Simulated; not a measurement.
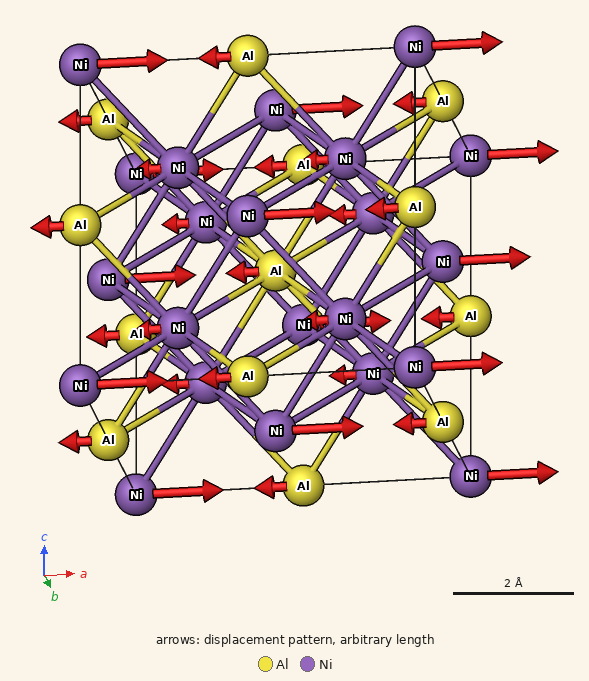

One vibrational mode of a crystal of AlNi$_{3}$ at the zone centre. The red arrows are the displacements of the atoms (eigenvector over the root of the mass), of arbitrary overall length and sign. Style: ball-and-stick. Shown: the conventional cell (4 times the calculation's cell), from a free direction. Lengths and directions refer to the drawn axes.

Level of theory: DFT PBE, scalar-relativistic, plane waves, PAW.

Input
```yaml
crystal:
  lattice:
    - [0.0, 2.8398325385, 2.8398325385]
    - [2.8398325385, 0.0, 2.8398325385]
    - [2.8398325385, 2.8398325385, 0.0]
  atoms:
    - { symbol: Al, position: [0.5, 0.5, 0.5] }
    - { symbol: Ni, position: [0.25, 0.25, 0.25] }
    - { symbol: Ni, position: [0.0, 0.0, 0.0] }
    - { symbol: Ni, position: [0.75, 0.75, 0.75] }
basis:
  ecutwfc: 420
kpoints:
  mp_grid: { grid: [14, 14, 14] }
hamiltonian:
  xc: pbe
scf:
  occupations: { method: fermi_dirac, width: 0.15 }
output:
  eigenvalues: true
phonons:
  method: dfpt
  eigenvectors: true
```

Run as
```bash
dft run input.yaml --threads 1 --pin off --max-ram 2560MiB --backend cpu --events-out ev --progress --plain --runs-dir out
```

The frequencies depend somewhat on the k-mesh and the smearing.

**Describe the mode and give its frequency.**

This is the T₁u mode (triply degenerate; one member of the set is drawn) at 229 cm⁻¹, optical level 2 of 3, counted from below, infrared-active by symmetry. The Ni (4a) sublattice moves against the Al and Ni (8c) sublattices, along a; the kinetic energy is shared as Ni 93 %, Al 7 %. In this calculation the crystal has no gap, so free carriers would screen its infrared response.

Limits of the set-up: an element that often carries a moment was run without spin polarisation.

Cost: the PBE phonon run behind this took 3.3 min of wall time on one thread of Arm Neoverse V1, with a peak memory of 1.4 GiB. The host was shared, and the program was a development build.
